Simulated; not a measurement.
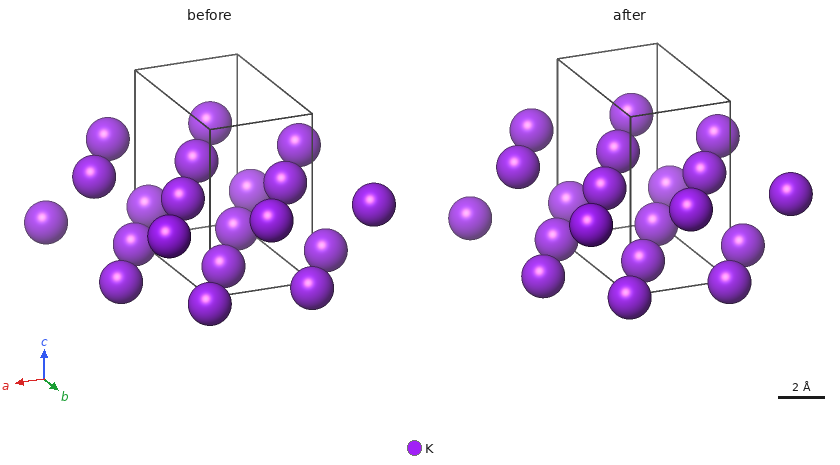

Left: a symmetric starting cell of K. Right: the same structure after one change, at the same scale. Style: spheres-only. Shown: the conventional cell (2 times the calculation's cell), repeated 2 × 2 × 1 with one cell outlined, from a free direction. Lengths and directions refer to the drawn axes.

Theory: DFT PBEsol, scalar-relativistic, plane waves, PAW. Settings: plane-wave cutoff 420 eV; k-point mesh 10 × 10 × 6; occupations gaussian; smearing width 0.1 eV; no spin polarisation.

### Which change leads from the left to the right?

The cell is strained by +6.4 % along c, −2.5 % along a, −2.7 % along b (volume +1.0 %) and atoms are displaced by 0.06 Å relative to the cell. No relaxation follows. The starting cell wasn't computed here and needn't be at equilibrium, so the pressure needn't be due to the change alone.

### What does the change do?

The space group stays Cmcm (No. 63). The pressure is −0.3 GPa (not all of it need come from the change, since the unchanged cell can be under pressure at this level too). The principal stresses (compression positive) are −0.6 GPa along c and −0.1 GPa across it. The forces stay under 0.01 eV/Å.

Run time: the PBEsol single point behind this (2 atoms in its input) took 5.3 s on one thread (processor not recorded). The command was `dft run input.yaml --threads 1 --pin off --max-ram 1331MiB --backend cpu --events-out ev --progress --plain --runs-dir out`. The program was a development build.
